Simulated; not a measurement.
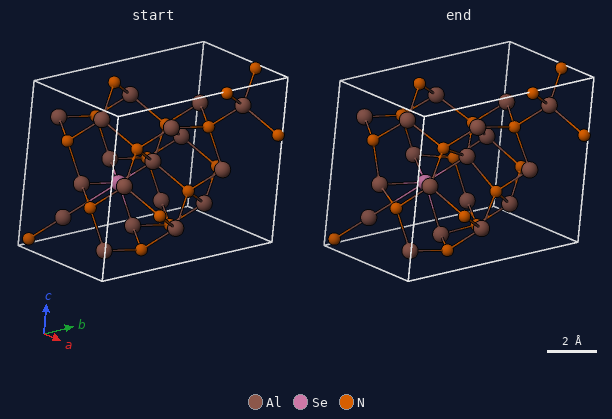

The structure of a defect cell of composition Al₁₈SeN₁₇ before (left) and after (right) a relaxation, at one scale.

A ball-and-stick model of the cell of the calculation (origin shifted), seen slightly off an axis.

Theory: DFT PBEsol, scalar-relativistic, plane waves, PAW. (plane-wave cutoff 420 eV; k-point mesh 2 × 2 × 2; occupations gaussian; smearing width 0.02 eV; mesh shifted by (0.5, 0.5, 0.5); collinear spin; atoms relaxed in a fixed cell; force threshold 0.03 eV/Å; at most 40 steps)

**What changed between the two?**

The atom that moves furthest is an Al atom (0.45 Å along [1 1 1]). Largest moves by element: Al 0.45 Å, N 0.08 Å, Se 0.04 Å. The cell stays as it was. Near-neighbour distances that change, for instance: Al–Se 1.904 → 2.313 Å, Al–Se 1.892 → 2.283 Å, Al–Se 3.080 → 3.137 Å, Al–N 1.904 → 1.854 Å. Bond angles that change, for instance: Al–N–Al 108.1° → 95.4°, Se–Al–N 108.1° → 96.1°, Se–Al–N 110.8° → 98.8°. Over 6 geometry steps the energy falls by 8.164 eV per cell of the calculation. Largest force component: 13 eV/Å at the start, 0.011 eV/Å at the end. Cost: 44 s on 8 threads of Arm Neoverse V1, with other jobs on the host, peak memory 1.1 GiB.

Limits of the set-up: the periodic images lie only 7.3 Å apart, so the values are limited by the cell's size.
